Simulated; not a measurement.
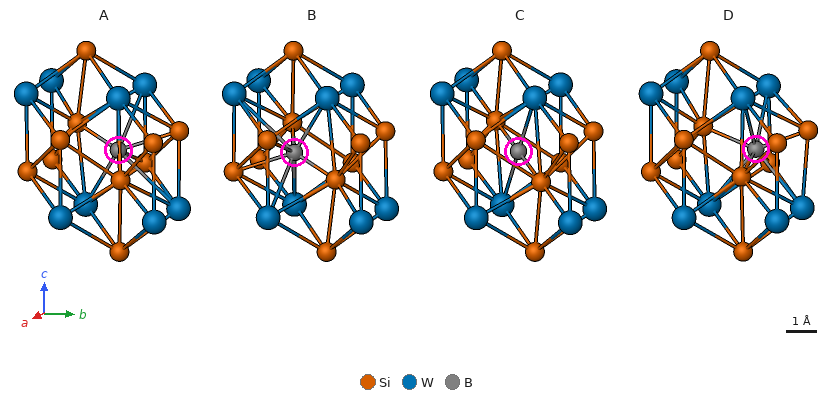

4 geometries from a converged minimum-energy path of a defect cell of composition Si₁₆BW₈ (25 atoms in the cell), shuffled. A ball-and-stick model of the atoms within 4.1 Å of the middle of the path, seen slightly off an axis. The moving atom is ringed, with any periodic copies. Bonds to atoms that aren't drawn are left out.

Theory: DFT PBE, scalar-relativistic, plane waves, PAW. Settings: plane-wave cutoff 420 eV; k-point mesh 4 × 4 × 3; Gaussian smearing 0.1 eV; 3 movable images; climbing image.

### Which of them lies highest in energy?

C. In order along the path, whose images run from 0 to 4: B (image 1, +1.07 eV), C (image 2, +2.36 eV), A (image 3, +1.07 eV), D (image 4, 0.00 eV). The B atom travels furthest, 2.28 Å from end to end, along [−1 1 0], on a straight line. At the highest image its nearest neighbour (Si) is 1.78 Å away, against 1.97 Å at the start, and the surrounding atoms stand up to 0.30 Å off the mean of their end positions. Breaking: 2 B–Si (1.97 → 3.68 Å). Forming: 2 B–Si (3.68 → 1.97 Å).

Limits of the set-up: the periodic images lie only 6.5 Å apart, so the values are limited by the cell's size.

Timing: a run of the PBE path search behind this (25 atoms in its input) took 5.6 min of wall time on 4 threads of Intel Xeon Platinum 8488C (Sapphire Rapids), with a peak memory of 3.2 GiB. Command: `dft run input.yaml --threads 4 --pin off --max-ram 8192MiB --backend cpu --events-out ev --progress --plain --runs-dir out`. The host was shared with other jobs. The program was a development build.
